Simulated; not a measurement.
**Geometry relaxation of NiSi (part 2 of 2)**

The same run, continued: NiSi (P2₁3, 16 atoms in the cell); DFT r2SCAN, scalar-relativistic, plane waves, PAW, spin-polarised; cutoff 500 eV, 8×8×8 k-mesh, Gaussian smearing of 0.1 eV, collinear spins. The structure derives from an entry of the Crystallography Open Database. It belongs to a series of runs on one base structure; here: 0 of 8 Ni sites taken by Cu, cell and atoms relaxed.

Geometry of the input (Å; fractional positions):
```
-4.4648  4.4648  0.0000
0.0000  4.4648  -4.4648
-4.4648  0.0000  -4.4648
Si 0.9235  0.9235  0.2296
Si 0.4235  0.4235  0.7296
Si 0.4235  0.7296  0.9235
Si 0.9235  0.2296  0.4235
Si 0.7296  0.9235  0.9235
Si 0.2296  0.4235  0.4235
Si 0.9235  0.4235  0.9235
Si 0.4235  0.9235  0.4235
Ni 0.5744  0.5744  0.2769
Ni 0.0744  0.0744  0.7769
Ni 0.0744  0.7769  0.5744
Ni 0.5744  0.2769  0.0744
Ni 0.7769  0.5744  0.5744
Ni 0.2769  0.0744  0.0744
Ni 0.5744  0.0744  0.5744
Ni 0.0744  0.5744  0.0744
```

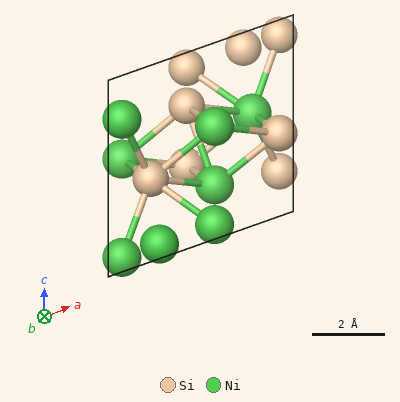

**Figure 1.** The geometry at step 2 of the log (ball-and-stick view of the cell of the calculation, along the b axis).

```
basis re-selected at this cell: Δ(F+E_penalty+E_count) = -6.221e-9 eV, ΔP = +0.000 GPa vs the last step (what re-selecting the basis moved, of the pressure what is left beyond the Pulay correction that the steps carried, after the strain that the cell walked since its last selection, with what the two solves' SCF thresholds leave and, on support functions, any second-order correction that the steps lacked; it is no measure of the basis error at this ecutwfc). This SCF's stress stands 6.89e-3 GPa from its target on what of the cell is left free (relax.cell.stress_tol is 1.50e-1 GPa) and its largest allowed force component is 4.54e-4 eV/Å (relax.f_tol is 1.50e-2 eV/Å): within both
SCF converged after 15 iterations
Stability not checked: this state was not tested for a lower state beside it, because the mixer in use, unlike msr1, does not test its closes by its own steps (another_mixer; see scf.mixing.algorithm and scf.lower_state_search)
Magnetization: 0.0000 μB (88.0000 up, 88.0000 down)
Absolute magnetization: 0.0000 μB (∫|ρ↑−ρ↓|, with the PAW one-centre terms)
Spin contamination: 0.0000 ħ² per cell (⟨S²⟩ above its minimum at these occupations)
Per-site moments (μB) at R_I (Å): [(2.7252990761498263e-9, 0.962749360947394), (2.7252990761498284e-9, 0.962749360947394), (2.725298763278343e-9, 0.962749360947394), (2.7252987632783417e-9, 0.962749360947394), (2.725299217057229e-9, 0.962749360947394), (2.7252992170572296e-9, 0.962749360947394), (2.7252989971864256e-9, 0.962749360947394), (2.725298997186424e-9, 0.9627493609473942), (3.75207038671083e-8, 0.962749360947394), (3.75207038671083e-8, 0.962749360947394), (3.7520704558001655e-8, 0.962749360947394), (3.752070455800166e-8, 0.962749360947394), (3.752070443888596e-8, 0.962749360947394), (3.7520704438885966e-8, 0.962749360947394), (3.752070449577284e-8, 0.9627493609473942), (3.752070449577282e-8, 0.962749360947394)]
Free energy (F): -51880.745502 eV
Harris-Foulkes:  -51880.745502 eV  (|F-HF|=5.82e-10)
Internal energy: -51880.722188 eV  (E = F + TS)
E sigma→0 (E₀):  -51880.733845 eV
Entropy (-TS):   -0.023314 eV (-1.457 meV/atom)
Fermi energy:    16.965690 eV
--- Per-component energies (eV) ---
  E_band       = -2496.291480
  E_kinetic    = 2637.476854
  E_local      = -34430.525203  (includes V_loc(G=0)·N_el)
  E_nonlocal   = 5327.670694
  E_hartree    = 14896.348009
  E_xc         = -1063.050035
  E_vxc        = -1370.040189  (∫ρ·V_xc dr)
  E_paw        = -17329.121052  (= ΣΔE_a)
  E_vpaw       = -4543.121333  (= ΣTr[D̂ρ^β])
  E_aug_tail   = 0.001932  (compensation charges beyond the density's cutoff)
  E_vtau       = 89.557471  (kinetic-family band-sum trace: ∫τ·v_τ [+ j·A + Jᵃ·Aᵃ] dr)
  E_ewald      = -21916.511374
  E_core_change = -3.012013  (= ΣΔE_core)
  E_smearing   = -0.023314  (= −TS)
  E_closure    = 0.000000  (closes the sum)
  Σ components = -51880.745502   (vs F -51880.745502, Δ=0.00e0)
--- Forces (eV/Å), atoms counted from 1 ---
  atom   1  Si    -0.00001799    -0.00001799    -0.00001799
  atom   2  Si    -0.00001799    -0.00001799    -0.00001799
  atom   3  Si     0.00001799     0.00001799    -0.00001799
  atom   4  Si     0.00001799     0.00001799    -0.00001799
  atom   5  Si    -0.00001799     0.00001799     0.00001799
  atom   6  Si    -0.00001799     0.00001799     0.00001799
  atom   7  Si     0.00001799    -0.00001799     0.00001799
  atom   8  Si     0.00001799    -0.00001799     0.00001799
  atom   9  Ni    -0.00045357    -0.00045357    -0.00045357
  atom  10  Ni    -0.00045357    -0.00045357    -0.00045357
  atom  11  Ni     0.00045357     0.00045357    -0.00045357
  atom  12  Ni     0.00045357     0.00045357    -0.00045357
  atom  13  Ni    -0.00045357     0.00045357     0.00045357
  atom  14  Ni    -0.00045357     0.00045357     0.00045357
  atom  15  Ni     0.00045357    -0.00045357     0.00045357
  atom  16  Ni     0.00045357    -0.00045357     0.00045357
  max |Σ_I F_I| component: 4.23e-17 eV/Å
--- Stress (GPa, compression-positive) ---
       -0.006892       0.000000      -0.000000
        0.000000      -0.006892       0.000000
       -0.000000      -0.000000      -0.006892
  P = ⅓ Tr σ = -0.0069 GPa (-0.069 kbar)
--- Band table (eV; the first three rows and the last of 70) ---
  k-point 0 ↑: bands = ["-91.0127", "-91.0082", "-91.0082", "-91.0082", "-91.0082", "-91.0068", "-91.0068", "-91.0068", "-50.0507", "-50.0507", "-50.0507", "-50.0454", "-50.0454", "-50.0454", "-50.0454", "-50.0277", "-49.9159", "-49.9159", "-49.9159", "-49.9137", "-49.9137", "-49.9137", "-49.9137", "-49.8946", "-49.8946", "-49.8863", "-49.8863", "-49.8863", "-49.8850", "-49.8850", "-49.8850", "-49.8850", "1.6881", "6.1593", "6.1593", "6.1593", "6.1593", "7.5189", "7.5189", "7.5189", "8.6089", "8.6089", "8.6089", "8.6089", "10.1170", "10.1170", "10.1170", "11.9258", "11.9258", "11.9258", "12.5561", "12.5561", "12.5654", "12.5654", "12.5654", "12.5654", "12.5709", "12.8332", "12.8332", "12.8332", "12.8332", "12.9093", "12.9093", "12.9093", "13.2960", "13.2960", "13.2960", "14.0860", "14.0860", "14.0860", "14.0860", "14.1162", "14.1162", "14.1162", "14.1162", "14.4367", "14.4367", "14.4367", "14.5347", "14.5347", "15.0066", "15.0066", "15.0066", "15.0066", "15.2064", "15.2064", "15.2064", "18.1278", "18.1278", "18.1278", "18.3641", "18.3641", "19.0439", "19.0439", "19.0439", "20.6550", "21.6142", "21.6142", "21.6142", "21.6142", "21.7697", "21.7697", "21.7697", "21.7808", "21.7808", "21.7808", "21.7808", "23.7875", "23.7875", "23.7875", "23.7875", "24.7106", "24.7106", "24.7106", "25.1492", "25.1492"]
  k-point 1 ↑: bands = ["-91.0125", "-91.0088", "-91.0086", "-91.0078", "-91.0077", "-91.0073", "-91.0068", "-91.0063", "-50.0525", "-50.0506", "-50.0484", "-50.0474", "-50.0470", "-50.0438", "-50.0433", "-50.0282", "-49.9192", "-49.9162", "-49.9160", "-49.9156", "-49.9126", "-49.9116", "-49.9109", "-49.8942", "-49.8941", "-49.8872", "-49.8870", "-49.8862", "-49.8861", "-49.8854", "-49.8842", "-49.8840", "1.7784", "5.5546", "5.8471", "6.3428", "6.5967", "6.9221", "7.3831", "8.0867", "8.2627", "8.5029", "9.1036", "9.3282", "9.7134", "10.2517", "10.6180", "11.3336", "11.8959", "12.2477", "12.4131", "12.4917", "12.5362", "12.5797", "12.5981", "12.6463", "12.6487", "12.7690", "12.8653", "12.8771", "12.9036", "12.9150", "12.9170", "12.9455", "13.2021", "13.2946", "13.4625", "13.9173", "14.0062", "14.0325", "14.0569", "14.0878", "14.1441", "14.1588", "14.2091", "14.3191", "14.4002", "14.5024", "14.5218", "14.5807", "14.8967", "14.9348", "15.0598", "15.1597", "15.2146", "15.2169", "15.4218", "17.4449", "17.7552", "17.9662", "18.4114", "18.4609", "19.1294", "19.2704", "19.6831", "20.3232", "20.9091", "20.9626", "20.9743", "21.1579", "21.4781", "21.5456", "21.8946", "22.0123", "22.1429", "22.5783", "22.6513", "23.0388", "23.1867", "23.4553", "24.0358", "24.1792", "24.4687", "24.5640", "24.6984", "25.2777"]
  k-point 2 ↑: bands = ["-91.0121", "-91.0094", "-91.0089", "-91.0079", "-91.0074", "-91.0071", "-91.0068", "-91.0061", "-50.0536", "-50.0504", "-50.0496", "-50.0481", "-50.0462", "-50.0429", "-50.0406", "-50.0296", "-49.9216", "-49.9189", "-49.9167", "-49.9163", "-49.9101", "-49.9101", "-49.9072", "-49.8934", "-49.8924", "-49.8898", "-49.8877", "-49.8875", "-49.8870", "-49.8845", "-49.8840", "-49.8834", "2.0478", "4.7002", "5.6735", "6.3581", "6.4093", "7.0837", "7.1194", "8.1118", "8.2896", "8.8407", "9.7039", "9.7640", "10.3476", "10.4591", "10.6229", "11.0080", "11.8387", "12.1586", "12.2526", "12.4106", "12.4508", "12.6047", "12.6721", "12.7108", "12.7182", "12.8122", "12.8703", "12.9153", "12.9657", "12.9723", "13.0346", "13.0393", "13.1852", "13.3194", "13.6187", "13.6856", "13.8560", "13.9754", "13.9764", "14.0171", "14.1719", "14.2018", "14.2383", "14.2923", "14.3043", "14.4442", "14.4675", "14.6408", "14.8261", "14.9440", "15.0160", "15.2153", "15.3354", "15.5835", "15.6542", "16.9197", "17.2826", "17.4963", "18.5404", "18.6794", "19.0389", "19.2553", "19.6134", "20.1459", "20.2575", "20.4148", "20.5725", "20.8043", "20.8444", "21.0305", "21.6234", "21.7015", "21.8334", "22.3010", "22.5102", "23.1790", "23.4047", "23.8039", "23.8689", "23.9715", "24.0709", "24.9916", "25.1430", "25.3218"]
  k-point 34 ↓: bands = ["-91.0100", "-91.0100", "-91.0100", "-91.0100", "-91.0064", "-91.0064", "-91.0064", "-91.0064", "-50.0521", "-50.0521", "-50.0521", "-50.0521", "-50.0380", "-50.0380", "-50.0380", "-50.0380", "-49.9213", "-49.9213", "-49.9213", "-49.9213", "-49.9016", "-49.9016", "-49.9016", "-49.9016", "-49.8902", "-49.8902", "-49.8902", "-49.8902", "-49.8846", "-49.8846", "-49.8846", "-49.8846", "3.9790", "3.9790", "3.9790", "3.9790", "7.3862", "7.3862", "7.3936", "7.3936", "10.0142", "10.0142", "10.2837", "10.2837", "10.6481", "10.6481", "11.1399", "11.1399", "11.8155", "11.8155", "12.0155", "12.0155", "12.3407", "12.3407", "12.4360", "12.4360", "12.8058", "12.8058", "12.9687", "12.9687", "13.1085", "13.1085", "13.3242", "13.3242", "13.4599", "13.4599", "13.5076", "13.5076", "13.7658", "13.7658", "13.7951", "13.7951", "14.1391", "14.1391", "14.1462", "14.1462", "14.4881", "14.4881", "14.5291", "14.5291", "14.8330", "14.8330", "14.9429", "14.9429", "16.1575", "16.1575", "16.5175", "16.5175", "17.6477", "17.6477", "17.7638", "17.7638", "18.1435", "18.1435", "18.3358", "18.3358", "19.0838", "19.0838", "19.1556", "19.1556", "21.3352", "21.3352", "21.4326", "21.4326", "23.2498", "23.2498", "23.6482", "23.6482", "24.1270", "24.1270", "24.2775", "24.2775", "24.8650", "24.8650", "25.1906", "25.1906"]
--- Relaxed structure (1 steps of the walk, 1 accepted, 1 SCFs on fresh bases) ---
  F+E_penalty+E_count = -51880.74550178 eV   max|allowed force component| = 4.536e-4 eV/Å   (the final SCF, on the basis selected at the relaxed cell)
  cell:  # Å, volume = 178.0084 Å³
    - [-4.4648149381, 4.4648149381, 0.0]
    - [0.0, 4.4648149381, -4.4648149381]
    - [-4.4648149381, 0.0, -4.4648149381]
  atoms:
    - { symbol: Si, position: [0.923460526925, 0.9234605269249999, 0.22961841922500004] }
    - { symbol: Si, position: [0.4234605269249999, 0.423460526925, 0.7296184192250001] }
    - { symbol: Si, position: [0.423460526925, 0.729618419225, 0.9234605269249999] }
    - { symbol: Si, position: [0.923460526925, 0.22961841922499993, 0.423460526925] }
    - { symbol: Si, position: [0.729618419225, 0.9234605269249999, 0.9234605269249999] }
    - { symbol: Si, position: [0.22961841922499993, 0.423460526925, 0.423460526925] }
    - { symbol: Si, position: [0.923460526925, 0.42346052692500014, 0.9234605269249999] }
    - { symbol: Si, position: [0.423460526925, 0.923460526925, 0.423460526925] }
    - { symbol: Ni, position: [0.574362598075, 0.574362598075, 0.2769122057750001] }
    - { symbol: Ni, position: [0.07436259807500001, 0.07436259807500001, 0.7769122057749999] }
    - { symbol: Ni, position: [0.07436259807500012, 0.7769122057749998, 0.574362598075] }
    - { symbol: Ni, position: [0.5743625980750001, 0.276912205775, 0.07436259807500001] }
    - { symbol: Ni, position: [0.7769122057749998, 0.574362598075, 0.574362598075] }
    - { symbol: Ni, position: [0.276912205775, 0.07436259807500001, 0.07436259807500001] }
    - { symbol: Ni, position: [0.574362598075, 0.07436259807500012, 0.574362598075] }
    - { symbol: Ni, position: [0.07436259807500001, 0.5743625980750001, 0.07436259807500001] }
--- Löwdin populations: 16 sites ---
  site symbol       q [e]    m [muB]
     0     Si      4.2314     0.0000
     1     Si      4.2314     0.0000
     2     Si      4.2314     0.0000
     3     Si      4.2314     0.0000
     4     Si      4.2314     0.0000
     5     Si      4.2314     0.0000
     6     Si      4.2314     0.0000
     7     Si      4.2314     0.0000
     8     Ni     17.4925     0.0000
     9     Ni     17.4925     0.0000
    10     Ni     17.4925     0.0000
    11     Ni     17.4925     0.0000
    12     Ni     17.4925     0.0000
    13     Ni     17.4925     0.0000
    14     Ni     17.4925     0.0000
    15     Ni     17.4925     0.0000
  spilling = 0.012549 (of n_electrons = 176.000000)
```

File populations.tsv
```
# site	symbol	l	j	q_up	q_dn
# orbitals = lowdin
# n_electrons = 176.000000
# spilling = 0.012549
0	Si	0_3S	-	0.649384	0.649384
0	Si	1_3P	-	1.466336	1.466336
1	Si	0_3S	-	0.649384	0.649384
1	Si	1_3P	-	1.466336	1.466336
2	Si	0_3S	-	0.649384	0.649384
2	Si	1_3P	-	1.466336	1.466336
3	Si	0_3S	-	0.649384	0.649384
3	Si	1_3P	-	1.466336	1.466336
4	Si	0_3S	-	0.649384	0.649384
4	Si	1_3P	-	1.466336	1.466336
5	Si	0_3S	-	0.649384	0.649384
5	Si	1_3P	-	1.466336	1.466336
6	Si	0_3S	-	0.649384	0.649384
6	Si	1_3P	-	1.466336	1.466336
7	Si	0_3S	-	0.649384	0.649384
7	Si	1_3P	-	1.466336	1.466336
8	Ni	0_3S	-	0.993792	0.993792
8	Ni	0_4S	-	0.268238	0.268238
8	Ni	1_3P	-	2.997447	2.997447
8	Ni	2_3D	-	4.486763	4.486763
9	Ni	0_3S	-	0.993792	0.993792
9	Ni	0_4S	-	0.268238	0.268238
9	Ni	1_3P	-	2.997447	2.997447
9	Ni	2_3D	-	4.486763	4.486763
10	Ni	0_3S	-	0.993792	0.993792
10	Ni	0_4S	-	0.268238	0.268238
10	Ni	1_3P	-	2.997447	2.997447
10	Ni	2_3D	-	4.486763	4.486763
11	Ni	0_3S	-	0.993792	0.993792
11	Ni	0_4S	-	0.268238	0.268238
11	Ni	1_3P	-	2.997447	2.997447
11	Ni	2_3D	-	4.486763	4.486763
12	Ni	0_3S	-	0.993792	0.993792
12	Ni	0_4S	-	0.268238	0.268238
12	Ni	1_3P	-	2.997447	2.997447
12	Ni	2_3D	-	4.486763	4.486763
13	Ni	0_3S	-	0.993792	0.993792
13	Ni	0_4S	-	0.268238	0.268238
13	Ni	1_3P	-	2.997447	2.997447
13	Ni	2_3D	-	4.486763	4.486763
14	Ni	0_3S	-	0.993792	0.993792
14	Ni	0_4S	-	0.268238	0.268238
14	Ni	1_3P	-	2.997447	2.997447
14	Ni	2_3D	-	4.486763	4.486763
15	Ni	0_3S	-	0.993792	0.993792
15	Ni	0_4S	-	0.268238	0.268238
15	Ni	1_3P	-	2.997447	2.997447
15	Ni	2_3D	-	4.486763	4.486763
```

Trajectory as extended XYZ (Å, eV, eV/Å), 2 frames, from step=1 to step=2
```
16
Lattice="-4.4648 4.4648 0.0000 0.0000 4.4648 -4.4648 -4.4648 0.0000 -4.4648" Properties=species:S:1:pos:R:3:forces:R:3 step=1 energy=-51880.74550 pressure_GPa=-0.01
Si   -5.1483    8.2462   -5.1483    0.0000   0.0000   0.0000
Si   -5.1483    3.7813   -5.1483    0.0000   0.0000   0.0000
Si   -6.0138    5.1483   -7.3807    0.0000   0.0000   0.0000
Si   -6.0138    5.1483   -2.9159    0.0000   0.0000   0.0000
Si   -7.3807    7.3807   -8.2462    0.0000   0.0000   0.0000
Si   -2.9159    2.9159   -3.7813    0.0000   0.0000   0.0000
Si   -8.2462    6.0138   -6.0138    0.0000   0.0000   0.0000
Si   -3.7813    6.0138   -6.0138    0.0000   0.0000   0.0000
Ni   -3.8008    5.1288   -3.8008   -0.0005  -0.0005  -0.0005
Ni   -3.8008    0.6640   -3.8008   -0.0005  -0.0005  -0.0005
Ni   -2.8964    3.8008   -6.0332    0.0005   0.0005  -0.0005
Ni   -2.8964    3.8008   -1.5684    0.0005   0.0005  -0.0005
Ni   -6.0332    6.0332   -5.1288   -0.0005   0.0005   0.0005
Ni   -1.5684    1.5684   -0.6640   -0.0005   0.0005   0.0005
Ni   -5.1288    2.8964   -2.8964    0.0005  -0.0005   0.0005
Ni   -0.6640    2.8964   -2.8964    0.0005  -0.0005   0.0005
16
Lattice="-4.4648 4.4648 0.0000 0.0000 4.4648 -4.4648 -4.4648 0.0000 -4.4648" Properties=species:S:1:pos:R:3:forces:R:3 step=2 energy=-51880.74550 pressure_GPa=-0.01
Si   -5.1483    8.2462   -5.1483    0.0000   0.0000   0.0000
Si   -5.1483    3.7813   -5.1483    0.0000   0.0000   0.0000
Si   -6.0138    5.1483   -7.3807    0.0000   0.0000   0.0000
Si   -6.0138    5.1483   -2.9159    0.0000   0.0000   0.0000
Si   -7.3807    7.3807   -8.2462    0.0000   0.0000   0.0000
Si   -2.9159    2.9159   -3.7813    0.0000   0.0000   0.0000
Si   -8.2462    6.0138   -6.0138    0.0000   0.0000   0.0000
Si   -3.7813    6.0138   -6.0138    0.0000   0.0000   0.0000
Ni   -3.8008    5.1288   -3.8008   -0.0005  -0.0005  -0.0005
Ni   -3.8008    0.6640   -3.8008   -0.0005  -0.0005  -0.0005
Ni   -2.8964    3.8008   -6.0332    0.0005   0.0005  -0.0005
Ni   -2.8964    3.8008   -1.5684    0.0005   0.0005  -0.0005
Ni   -6.0332    6.0332   -5.1288   -0.0005   0.0005   0.0005
Ni   -1.5684    1.5684   -0.6640   -0.0005   0.0005   0.0005
Ni   -5.1288    2.8964   -2.8964    0.0005  -0.0005   0.0005
Ni   -0.6640    2.8964   -2.8964    0.0005  -0.0005   0.0005
```

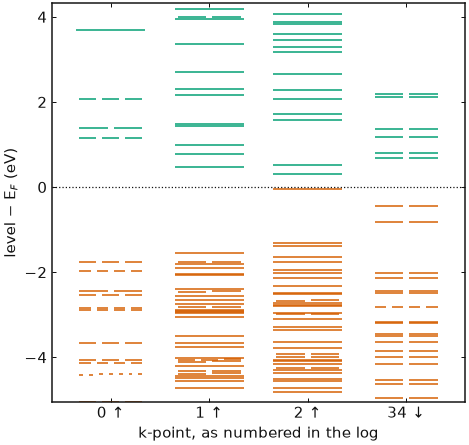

**Figure 2.** Kohn–Sham levels near the Fermi level (dotted) at the few k-points that the log prints; levels within 0.02 eV of each other stand side by side. The system is metallic on the full mesh.

Key numbers

| quantity | value |
| --- | --- |
| outcome | converged |
| space group (tolerance 0.01 Å) | P2₁3 (198) |
| electrons treated | 176 |
| free energy | −51880.7455 eV |
| Fermi energy | 16.966 eV |
| gap on the k-point mesh | none (metallic) |
| net moment of the cell | 0.00 μB |
| integrated absolute moment | 0.00 μB |
| pressure | −0.01 GPa |
| final volume | 178.01 Å³ |
| largest force (length of the vector) at the end | 0.001 eV/Å |
| final cell | a = 6.314 Å, b = 6.314 Å, c = 6.314 Å, α = 60.00°, β = 60.00°, γ = 60.00° |
| hardware | 2 threads of Intel Xeon (Sapphire Rapids), 32 GiB of memory available, shared host |
| wall time | 8.1 min (CPU time 16 min) |
| peak memory | 1.9 GiB |

Remarks

The electronic state found may not be the lowest one. Warnings of the run: starting moments were lost or changed.
